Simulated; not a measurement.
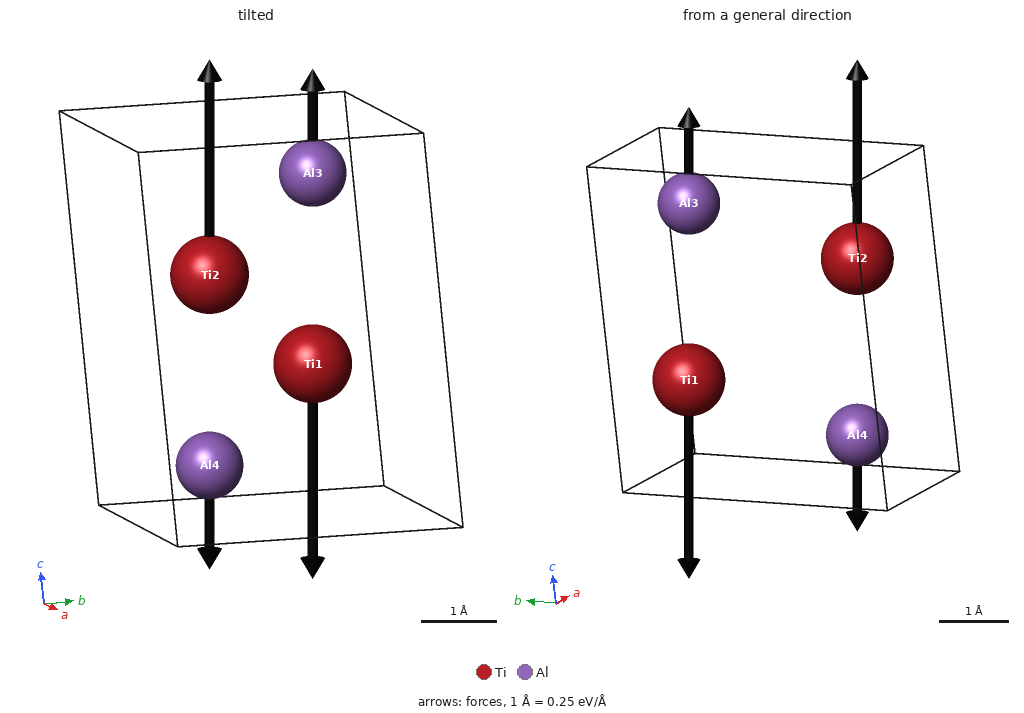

Drawn in the spheres-only manner and seen slightly off an axis and from a general direction. Thin lines show the cell (the run's own, in a reduced setting), with boundary atoms drawn in all their periodic places. The arrows are the computed forces on the atoms.

System: TiAl. Electronic-structure method: DFT PBE, scalar-relativistic, plane waves, PAW. Parameters: a 420 eV plane-wave basis, k-points about 0.15 Å⁻¹ apart, Gaussian smearing of 0.1 eV, no spin polarisation.

> Has this structure been optimised to equilibrium?

No. The atoms still feel forces of up to about 0.61 eV/Å, far above a usual threshold of 0.01 to 0.03 eV/Å.

> Where does the largest force act?

Ti1 and Ti2, about 0.61 eV/Å.

> How large is the mean force on each element?

Mean magnitudes: about Ti 0.61 eV/Å, Al 0.25 eV/Å.

It goes back to a structure listed in the Materials Project, with elements exchanged, so it need not be a known form of the compound. The cell was then strained or its atoms displaced on purpose. An electronic-structure calculation with the program was run on it.

Cost: the PBE single point behind this (4 atoms in its input) needed 56 s of wall time on one thread (processor not recorded). The command was `dft run input.yaml --threads 1 --pin off --max-ram 1331MiB --backend cpu --events-out ev --progress --plain --runs-dir out`. The program was a development build.
